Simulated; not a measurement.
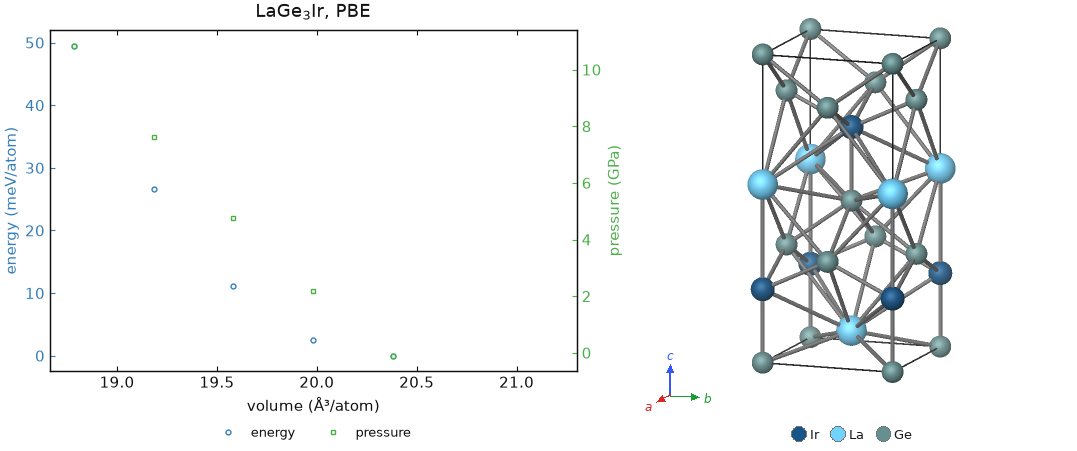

The plot gives the computed energy and pressure against volume for LaGe₃Ir, space group I4mm (No. 107). The conventional cell is drawn beside the plot.

Starting cell:
```yaml
crystal:
  lattice:
    - [-2.22362, 2.22362, 5.05176]
    - [2.22362, -2.22362, 5.05176]
    - [2.22362, 2.22362, -5.05176]
  atoms:
    - { symbol: Ir, position: [0.23877, 0.23877, 0.00000] }
    - { symbol: La, position: [0.57853, 0.57853, 0.00000] }
    - { symbol: Ge, position: [0.00049, 0.00049, 0.00000] }
    - { symbol: Ge, position: [0.84263, 0.34263, 0.50000] }
    - { symbol: Ge, position: [0.34263, 0.84263, 0.50000] }
```

Computed with an electronic-structure code: plane-wave DFT, no spin polarisation; energies at scaled volumes of the given cell, shape and fractions fixed, counted from the fit's minimum, third-order Birch-Murnaghan fit. Level: PBE.

```json
{"setting": "k mesh", "value": "8×8×8"}
{"setting": "occupations", "value": "Fermi–Dirac"}
{"setting": "smearing width", "value": "0.05 eV"}
{"setting": "potentials", "value": "built-in PAW"}
{"setting": "wave cutoff", "value": "420 eV"}
{"setting": "density cutoff", "value": "1680 eV"}
```

The points at volume 20.78 Å³/atom and 21.18 Å³/atom are left out of the plot. What values does the calculation give there?

```tsv
volume (Å³/atom)	energy (meV/atom)	pressure (GPa)
20.78	2.87	-2.16
21.18	10.58	-3.99
```

Keep in mind: the atomic fractions, and in a volume scan the shape, are frozen while scaling, which makes layered, chain and framework solids too stiff.

The PBE equation of state behind this (5 atoms in its input) took 2 min (wall time) on 2 threads of Arm Neoverse V1. The host was shared, so the time is rough. The program was a development build.
